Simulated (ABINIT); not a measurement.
## Run report: Ti, band-structure run (part 3 of 3)

Continued. System: Ti (Im-3m, 1 atom in the cell). Method: Kohn-Sham DFT of a periodic cell, r2SCAN, SG15 NC PBE v1.2, no spin polarisation (ABINIT 10.8.3); cutoff 1360.57 eV, 11×11×11 k-mesh, fermi-dirac of 0.05 eV. The structure derives from an entry of the Crystallography Open Database.

Geometry of the input (Å; fractional positions):
```
-1.6410  1.6410  1.6410
1.6410  -1.6410  1.6410
1.6410  1.6410  -1.6410
Ti 0.0000  0.0000  0.0000
```

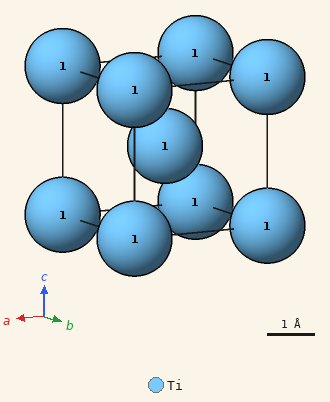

**Figure 1.** The input geometry (spheres-only view of the cell 2 times as large as that of the calculation, set on its symmetry axes, seen at an oblique angle; atoms are numbered from 1 in the order of the input).

The program's output, continued
```
 cartesian coordinates (angstrom) at end:
    1      0.00000000000000     0.00000000000000     0.00000000000000
 length scales=  5.371159828062  5.371159828062  5.371159828062 bohr
              =  2.842295375200  2.842295375200  2.842295375200 angstroms
 Eigenvalues (hartree) for nkpt=  30  k points:
 kpt#   1, nband= 14, wtk=  1.00000, kpt=  0.0000  0.0000  0.0000 (reduced coord)
  -1.89201   -0.96070   -0.96070   -0.96070    0.05549    0.33606    0.33606    0.33606
   0.40138    0.40138    0.95551    0.95551    0.95551    1.18074
 kpt#   2, nband= 14, wtk=  1.00000, kpt=  0.0714 -0.0714  0.0714 (reduced coord)
  -1.89157   -0.96236   -0.96144   -0.96144    0.06860    0.33466    0.33466    0.34086
   0.38972    0.40558    0.92835    0.96557    0.96557    1.10498
 kpt#   3, nband= 14, wtk=  1.00000, kpt=  0.1429 -0.1429  0.1429 (reduced coord)
  -1.89038   -0.96651   -0.96355   -0.96355    0.10527    0.33346    0.33346    0.35460
   0.35851    0.41564    0.88947    0.96484    0.96484    0.99272
 kpt#   4, nband= 14, wtk=  1.00000, kpt=  0.2143 -0.2143  0.2143 (reduced coord)
  -1.88874   -0.97123   -0.96669   -0.96669    0.15678    0.31710    0.33869    0.33869
   0.37526    0.42629    0.86489    0.90293    0.90293    0.90773
 kpt#   5, nband= 14, wtk=  1.00000, kpt=  0.2857 -0.2857  0.2857 (reduced coord)
  -1.88705   -0.97477   -0.97027   -0.97027    0.20444    0.27561    0.35536    0.35536
   0.39942    0.44194    0.81154    0.81154    0.85341    0.86834
 kpt#   6, nband= 14, wtk=  1.00000, kpt=  0.3571 -0.3571  0.3571 (reduced coord)
  -1.88563   -0.97646   -0.97358   -0.97358    0.22317    0.24162    0.38498    0.38498
   0.42244    0.48676    0.71971    0.71971    0.84958    0.86533
 kpt#   7, nband= 14, wtk=  1.00000, kpt=  0.4286 -0.4286  0.4286 (reduced coord)
  -1.88472   -0.97681   -0.97592   -0.97592    0.21740    0.21970    0.42270    0.42270
   0.43913    0.56030    0.64223    0.64223    0.84903    0.86560
 kpt#   8, nband= 14, wtk=  1.00000, kpt=  0.5000 -0.5000  0.5000 (reduced coord)
  -1.88440   -0.97677   -0.97677   -0.97677    0.21216    0.21216    0.44525    0.44525
   0.44525    0.60609    0.60609    0.60609    0.84914    0.84914
 kpt#   9, nband= 14, wtk=  1.00000, kpt=  0.4000 -0.4000  0.5000 (reduced coord)
  -1.88470   -0.97750   -0.97595   -0.97530    0.21842    0.21873    0.41689    0.42112
   0.44648    0.58906    0.60843    0.64052    0.85362    0.87242
 kpt#  10, nband= 14, wtk=  1.00000, kpt=  0.3000 -0.3000  0.5000 (reduced coord)
  -1.88548   -0.97939   -0.97379   -0.97140    0.23131    0.23678    0.36645    0.37861
   0.44972    0.54716    0.61343    0.71021    0.85092    0.93560
 kpt#  11, nband= 14, wtk=  1.00000, kpt=  0.2000 -0.2000  0.5000 (reduced coord)
  -1.88644   -0.98172   -0.97110   -0.96649    0.22752    0.26570    0.32188    0.36646
   0.45380    0.49440    0.61893    0.78953    0.83511    1.03029
 kpt#  12, nband= 14, wtk=  1.00000, kpt=  0.1000 -0.1000  0.5000 (reduced coord)
  -1.88722   -0.98358   -0.96889   -0.96243    0.20779    0.29248    0.30076    0.38753
   0.44256    0.45716    0.62325    0.81210    0.86940    1.10078
 kpt#  13, nband= 14, wtk=  1.00000, kpt=  0.0000  0.0000  0.5000 (reduced coord)
  -1.88752   -0.98429   -0.96805   -0.96087    0.19828    0.28227    0.32280    0.40132
   0.41454    0.45845    0.62491    0.79968    0.91900    1.04592
 kpt#  14, nband= 14, wtk=  1.00000, kpt=  0.0000  0.0000  0.4000 (reduced coord)
  -1.88795   -0.98212   -0.96735   -0.96085    0.18871    0.28676    0.30840    0.40014
   0.41227    0.44293    0.66655    0.81649    0.94663    1.03990
 kpt#  15, nband= 14, wtk=  1.00000, kpt=  0.0000  0.0000  0.3000 (reduced coord)
  -1.88908   -0.97636   -0.96553   -0.96081    0.15201    0.29907    0.30474    0.39391
   0.40748    0.40763    0.76030    0.86171    1.01778    1.02169
 kpt#  16, nband= 14, wtk=  1.00000, kpt=  0.0000  0.0000  0.2000 (reduced coord)
  -1.89047   -0.96907   -0.96326   -0.96075    0.10397    0.31555    0.32139    0.37106
   0.38923    0.40354    0.86165    0.91833    0.99389    1.11257
 kpt#  17, nband= 14, wtk=  1.00000, kpt=  0.0000  0.0000  0.1000 (reduced coord)
  -1.89159   -0.96304   -0.96141   -0.96071    0.06832    0.33014    0.33370    0.34525
   0.39512    0.40176    0.93252    0.95175    0.96688    1.14489
 kpt#  18, nband= 14, wtk=  1.00000, kpt=  0.0000  0.0000  0.0000 (reduced coord)
  -1.89201   -0.96070   -0.96070   -0.96070    0.05549    0.33606    0.33606    0.33606
   0.40138    0.40138    0.95551    0.95551    0.95551    1.18074
 kpt#  19, nband= 14, wtk=  1.00000, kpt=  0.0417  0.0417  0.0417 (reduced coord)
  -1.89157   -0.96333   -0.96097   -0.96097    0.06885    0.33081    0.33081    0.34724
   0.39853    0.39853    0.94053    0.94053    0.96676    1.17553
 kpt#  20, nband= 14, wtk=  1.00000, kpt=  0.0833  0.0833  0.0833 (reduced coord)
  -1.89043   -0.96968   -0.96187   -0.96187    0.10619    0.31405    0.31405    0.37930
   0.39735    0.39735    0.88480    0.88480    1.00050    1.03154
 kpt#  21, nband= 14, wtk=  1.00000, kpt=  0.1250  0.1250  0.1250 (reduced coord)
  -1.88904   -0.97612   -0.96354   -0.96354    0.15999    0.29206    0.29206    0.40245
   0.40245    0.42750    0.81050    0.81050    0.88816    1.05671
 kpt#  22, nband= 14, wtk=  1.00000, kpt=  0.1667  0.1667  0.1667 (reduced coord)
  -1.88791   -0.97924   -0.96603   -0.96603    0.21785    0.27509    0.27509    0.40963
   0.40963    0.48503    0.74013    0.74013    0.76823    1.13532
 kpt#  23, nband= 14, wtk=  1.00000, kpt=  0.2083  0.2083  0.2083 (reduced coord)
  -1.88731   -0.97761   -0.96912   -0.96912    0.25965    0.26757    0.26757    0.41494
   0.41494    0.55038    0.68032    0.68032    0.68802    1.23622
 kpt#  24, nband= 14, wtk=  1.00000, kpt=  0.2500  0.2500  0.2500 (reduced coord)
  -1.88717   -0.97234   -0.97234   -0.97234    0.26810    0.26810    0.26810    0.41684
   0.41684    0.63286    0.63286    0.63286    0.65484    1.35921
 kpt#  25, nband= 14, wtk=  1.00000, kpt=  0.2917  0.1250  0.2917 (reduced coord)
  -1.88717   -0.97507   -0.97507   -0.96654    0.25813    0.27128    0.27128    0.41475
   0.41475    0.60118    0.60118    0.64099    0.75151    1.23201
 kpt#  26, nband= 14, wtk=  1.00000, kpt=  0.3333  0.0000  0.3333 (reduced coord)
  -1.88695   -0.97685   -0.97685   -0.96360    0.25909    0.26950    0.26950    0.41003
   0.41003    0.58973    0.58973    0.64063    0.88943    1.10569
 kpt#  27, nband= 14, wtk=  1.00000, kpt=  0.3750 -0.1250  0.3750 (reduced coord)
  -1.88635   -0.97753   -0.97753   -0.96511    0.25678    0.25678    0.28638    0.41055
   0.41055    0.59473    0.59473    0.64149    0.99890    0.99891
 kpt#  28, nband= 14, wtk=  1.00000, kpt=  0.4167 -0.2500  0.4167 (reduced coord)
  -1.88548   -0.97740   -0.97740   -0.96986    0.23644    0.23644    0.34043    0.42166
   0.42166    0.60374    0.60374    0.63777    0.91697    0.91697
 kpt#  29, nband= 14, wtk=  1.00000, kpt=  0.4583 -0.3750  0.4583 (reduced coord)
  -1.88471   -0.97698   -0.97698   -0.97474    0.21890    0.21890    0.40731    0.43740
   0.43740    0.60690    0.60690    0.62209    0.86602    0.86602
 kpt#  30, nband= 14, wtk=  1.00000, kpt=  0.5000 -0.5000  0.5000 (reduced coord)
  -1.88440   -0.97677   -0.97677   -0.97677    0.21216    0.21216    0.44525    0.44525
   0.44525    0.60609    0.60609    0.60609    0.84914    0.84914

== END DATASET(S) ==============================================================
================================================================================

 -outvars: echo values of variables after computation  --------
            acell      5.3711598281E+00  5.3711598281E+00  5.3711598281E+00 Bohr
           etotal1    -5.7694454518E+01
            fcart1    -0.0000000000E+00 -0.0000000000E+00 -0.0000000000E+00
            rprim     -5.7735026920E-01  5.7735026920E-01  5.7735026920E-01
                       5.7735026920E-01 -5.7735026920E-01  5.7735026920E-01
                       5.7735026920E-01  5.7735026920E-01 -5.7735026920E-01
           strten1     8.5651765478E-05  8.5651765478E-05  8.5651765478E-05
                       0.0000000000E+00  0.0000000000E+00  0.0000000000E+00
 Calculation completed.
```

Summary

| quantity | value |
| --- | --- |
| outcome | converged |
| space group (tolerance 0.01 Å) | Im-3m (229) |
| electrons treated | 12 |
| free energy | −1569.9461 eV |
| Fermi energy | 7.977 eV |
| gap on the k-point mesh | none (metallic) |
| pressure | −2.52 GPa |
| largest force (length of the vector) | under 0.001 eV/Å |
| hardware | 1 thread of Arm Neoverse V2, 24 GiB of memory available, shared host |

Also noted for this run: usekden=1 mkcore_alt not yet in production. You have been warned! May not work with PAW or NC. Points of doubt noted for this run: meta gga on norm conserving file of another functional.
